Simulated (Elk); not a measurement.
**RbBr: single-point calculation**

System: RbBr (2 atoms in the cell).
Method: DFT, PBEsol, all-electron APW+lo, Dirac cores, scalar-relativistic bands; ground state, no spin polarisation (Elk 11.2.3 (patched build)).

The structure derives from a Materials Project entry.

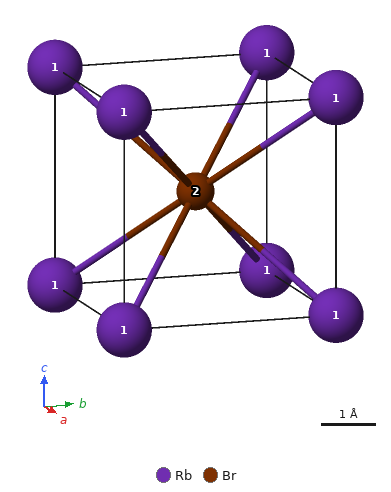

**Figure 1.** The structure (ball-and-stick view of the cell of the calculation, seen slightly off an axis; atoms are numbered from 1 in the order of the input). Near neighbours in the crystal (not all of them lie inside the picture): Rb has 8 Br at 3.57 Å; Br has 8 Rb at 3.57 Å.

The input (elk.in):
```
tasks
  0

xctype
  22

rgkmax
  7.5

gmaxvr
  14.0

lmaxapw
  9

lmaxo
  7

lmaxi
  2

nrmtscf
  1.5

lradstp
  4

nempty
  5

epspot
  1e-06

epsengy
  0.0001

maxscl
  150

swidth
  0.001

sppath
  './'

avec
  7.79715606604 0.00000000000 0.00000000000
  0.00000000000 7.79715606604 0.00000000000
  0.00000000000 0.00000000000 7.79715606604

atoms
  2
  'Rb.in'
  1
  0.000000000000 0.000000000000 0.000000000000   0.000 0.000 0.000
  'Br.in'
  1
  0.500000000000 0.500000000000 0.500000000000   0.000 0.000 0.000

ngridk
  6 6 6
```

Hardware: 1 thread of Arm Neoverse V1, 112 GiB of memory available, shared host.

Command:
```bash
OMP_NUM_THREADS=1 elk
```

Standard output:
```
┌─────────────────────────────────┐
│ Elk code version 11.2.3 started │
└─────────────────────────────────┘

Info(readinput): the functional depends on the density's gradient
 twice the muffin-tin radial points are taken where nrmtscf is not given

┌──────────────────┐
│ Current task : 0 │
└──────────────────┘

┌──────────────────┐
│ Elk code stopped │
└──────────────────┘
```

INFO.OUT (set-up, first and last loops):
```
┌─────────────────────────┐
│ Elk code version 11.2.3 │
└─────────────────────────┘

All units are atomic (Hartree, Bohr, etc.)

┌─────────────────────────────────────────────────┐
│ Ground-state run starting from atomic densities │
└─────────────────────────────────────────────────┘

Lattice vectors :
   7.797156066       0.000000000       0.000000000
   0.000000000       7.797156066       0.000000000
   0.000000000       0.000000000       7.797156066

Reciprocal lattice vectors :
  0.8058303892       0.000000000       0.000000000
   0.000000000      0.8058303892       0.000000000
   0.000000000       0.000000000      0.8058303892

Unit cell volume      :    474.0331144
Brillouin zone volume :   0.5232761297

Muffin-tin inner radius fraction :   0.1000000000E-01

Nuclei treated as point charges

Species : 1 (Rb)
 parameters loaded from : Rb.in
 name : rubidium
 nuclear charge    :   -37.00000000
 electronic charge :    37.00000000
 atomic mass :    155798.2686
 muffin-tin radius :    2.600000000
 number of radial points in muffin-tin :    897
 inner part over the whole radius :   0.9523979365E-02
 number on inner part of muffin-tin    :    641
 approximate nuclear radius :   0.7999050501E-04
 number of mesh points to nuclear radius :    326
 atomic positions (lattice), magnetic fields (Cartesian) :
  1 :   0.00000000  0.00000000  0.00000000    0.00000000  0.00000000  0.00000000

Species : 2 (Br)
 parameters loaded from : Br.in
 name : bromine
 nuclear charge    :   -35.00000000
 electronic charge :    35.00000000
 atomic mass :    145656.0816
 muffin-tin radius :    2.400000000
 number of radial points in muffin-tin :    749
 inner part over the whole radius :   0.9348123233E-02
 number on inner part of muffin-tin    :    533
 approximate nuclear radius :   0.7858070945E-04
 number of mesh points to nuclear radius :    272
 atomic positions (lattice), magnetic fields (Cartesian) :
  1 :   0.50000000  0.50000000  0.50000000    0.00000000  0.00000000  0.00000000

Total number of atoms per unit cell :    2
Total muffin-tin volume :    131.5280124
 ratio of muffin-tin to unit cell volume :   0.2774658741

Spin treatment :
 spin-unpolarised

Number of Bravais lattice symmetries :   48
Number of crystal symmetries         :   48
Crystal has inversion symmetry
Real symmetric eigensolver will be used

k-point grid :      6     6     6
k-point offset :    0.000000000       0.000000000       0.000000000
k-point set is reduced with full crystal symmetry group
Total number of k-points :       20

Muffin-tin radius times maximum |G+k| :    7.500000000
 using average radius
Maximum |G+k| for APW functions       :    3.000000000
Maximum (1/2)|G+k|²                   :    4.500000000
Maximum |G| for potential and density :    14.00000000
Constant for pseudocharge density :    9
 order of it for each species :   16  16
 order of it for pair densities of each species (exact exchange by exxq0 0: 17) :   12  10
Radial integration step length :    4

G-vector grid sizes :     35    35    35
Number of G-vectors :    21975

Maximum angular momentum used for
 APW functions            :    9
 outer part of muffin-tin :    7
 inner part of muffin-tin :    2

Total nuclear charge    :   -72.00000000
Total core charge       :    46.00000000
Total valence charge    :    26.00000000
Total excess charge     :    0.000000000
Total electronic charge :    72.00000000

Effective Wigner radius, rₛ :    1.162686220

Number of empty states         :     10
Total number of valence states :     24
Total number of core states    :     46

Third-order local-orbitals added for an l without core states : T
Total number of local-orbitals :     33

Exchange-correlation functional :     22     0     0
 PBEsol, Phys. Rev. Lett. 100, 136406 (2008)
 gradient requirement :    1
 generalised gradient approximation (GGA)

Smearing type :    3
 Fermi-Dirac
Smearing width :   0.1000000000E-02
Effective electronic temperature (K) :    315.7750248

Mixing type :    3
 Broyden mixing, J. Phys. A: Math. Gen. 17, L317 (1984)

Kohn-Sham potential initialised from atomic data

┌──────────────────────────────┐
│ Self-consistent loop started │
└──────────────────────────────┘

┌─────────────────┐
│ Loop number : 1 │
└─────────────────┘

Energies :
 Fermi                       :    -0.71655436680551E-01
 sum of occupied eigenvalues :     -3269.0999315724
 electron kinetic            :      5734.2277112422
 core electron kinetic       :      5459.7909083707
 Coulomb                     :     -11129.725092965
 Coulomb potential           :     -8747.7833613911
 nuclear-nuclear             :     -605.15422188369
 electron-nuclear            :     -12310.224649972
 Hartree                     :      1785.6537788911
 Madelung                    :     -6755.8334122690
 xc potential                :     -255.54428142357
 exchange                    :     -185.54801902105
 correlation                 :     -4.0424185228109
 electron entropic           :    -0.22304455880793E-11
 total energy                :     -5585.0878192661

Charges :
 core                        :    46.00000000
 valence                     :    26.00000000
 interstitial                :    3.058651613
 muffin-tins (core leakage)
  species : 1 (Rb)
   atom 1                    :    35.32140696     (  0.9359881034E-04)
  species : 2 (Br)
   atom 1                    :    33.61994143     (  0.2216428961E-04)
 total in muffin-tins        :    68.94134839
 total calculated charge     :    71.99988423
 total charge                :    72.00000000
 error                       :   0.1157716111E-03

[... loops left out ...]

┌──────────────────┐
│ Loop number : 15 │
└──────────────────┘

Energies :
 Fermi                       :     0.56020057367841E-01
 sum of occupied eigenvalues :     -3261.9135896581
 electron kinetic            :      5734.6805179977
 core electron kinetic       :      5459.7169258551
 Coulomb                     :     -11129.780570444
 Coulomb potential           :     -8747.7395668558
 nuclear-nuclear             :     -605.15422188369
 electron-nuclear            :     -12310.273636665
 Hartree                     :      1785.6472881039
 Madelung                    :     -6755.9107870166
 xc potential                :     -248.85454080004
 exchange                    :     -185.54514826630
 correlation                 :     -4.0429425522810
 electron entropic           :    -0.21911656980432E-11
 total energy                :     -5584.6881432654

Charges :
 core                        :    46.00000000
 valence                     :    26.00000000
 interstitial                :    3.106360041
 muffin-tins (core leakage)
  species : 1 (Rb)
   atom 1                    :    35.38944793     (  0.9194357901E-04)
  species : 2 (Br)
   atom 1                    :    33.50419203     (  0.2213091708E-04)
 total in muffin-tins        :    68.89363996
 total calculated charge     :    71.99986895
 total charge                :    72.00000000
 error                       :   0.1310462819E-03

┌──────────────────────────────┐
│ Self-consistent loop stopped │
└──────────────────────────────┘

Wrote STATE.OUT
```

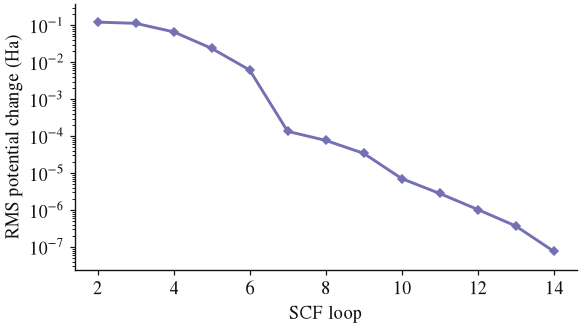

**Figure 2.** Convergence of the self-consistent field: RMS potential change against the SCF loop. The residual falls at every step.

Summary:

- outcome: converged
- space group (tolerance 0.01 Å): Pm-3m (221)
- total energy: −5584.688143 hartree
- Fermi energy: 0.056020 hartree
- gap on the k-point mesh: 3.92 eV
- wall time: 11 s
- peak memory: 0.08 GiB
